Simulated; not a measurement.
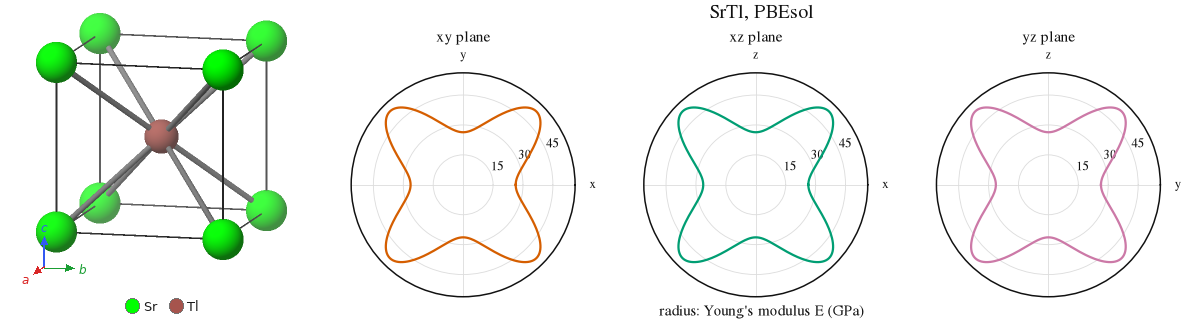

The plot gives the computed Young's modulus as a function of direction in the xy, xz and yz planes for SrTl, space group Pm-3m (No. 221). The cell is drawn beside the plot.

Starting cell:
```yaml
crystal:
  lattice:
    - [3.94564, 0.00000, 0.00000]
    - [0.00000, 3.94564, 0.00000]
    - [0.00000, 0.00000, 3.94564]
  atoms:
    - { symbol: Sr, position: [0.00000, 0.00000, 0.00000] }
    - { symbol: Tl, position: [0.50000, 0.50000, 0.50000] }
```

Calculation: elastic stress-strain coefficients at zero temperature from small strains of the given cell, Voigt order xx yy zz yz xz xy, Cartesian axes of the cell vectors; plane waves with PAW datasets, Γ-centred k mesh. Level: PBEsol, no spin polarisation.

- wave cutoff: 420 eV
- k mesh: 10×10×10
- occupations: Fermi–Dirac
- smearing width: 0.15 eV
- ions: relaxed
- strain amplitude: 0.005

This calculation gives: bulk modulus 38.7 GPa, shear modulus 20.1 GPa, least Young's modulus over all directions 26.3 GPa and largest 76.9 GPa.

Now the cell is compressed by 8.3 % in volume, to 28.17 Å³/atom. The second calculation uses k mesh 12×12×12. How do these quantities change?

The bulk modulus rises from 38.7 to 56.2 GPa (+45 %), the shear modulus rises from 20.1 to 25.5 GPa (+27 %), the least Young's modulus over all directions rises from 26.3 to 31.9 GPa (+21 %) and the largest rises from 76.9 to 103.5 GPa (+35 %). The shift of the bulk modulus amounts to a pressure derivative K′ = −d ln K/d ln V of 4.31.

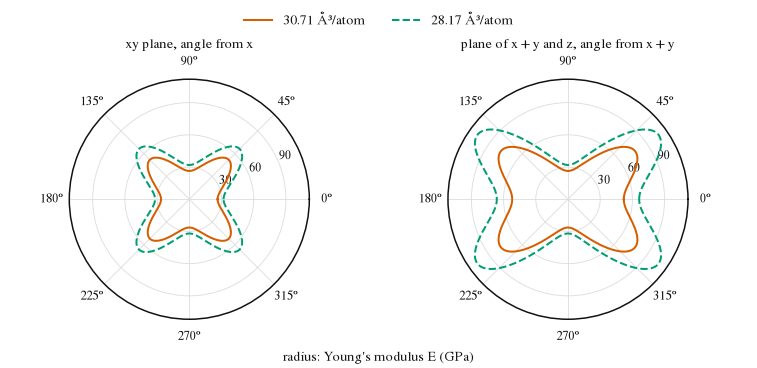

The two results together.

For both, limits of the calculation: metal sensitive to the k mesh.

Cost: of two timed runs behind this (PBEsol elastic-constant; inputs of 2 atoms), the shorter needed 73 s of wall time and the longer 98 s, on one thread of Arm Neoverse V1. Launch command: `dft run input.yaml --threads 1 --pin off --max-ram 3072MiB --backend cpu --events-out ev --progress --plain --runs-dir out`. The hosts were shared with other jobs. The program was a development build.
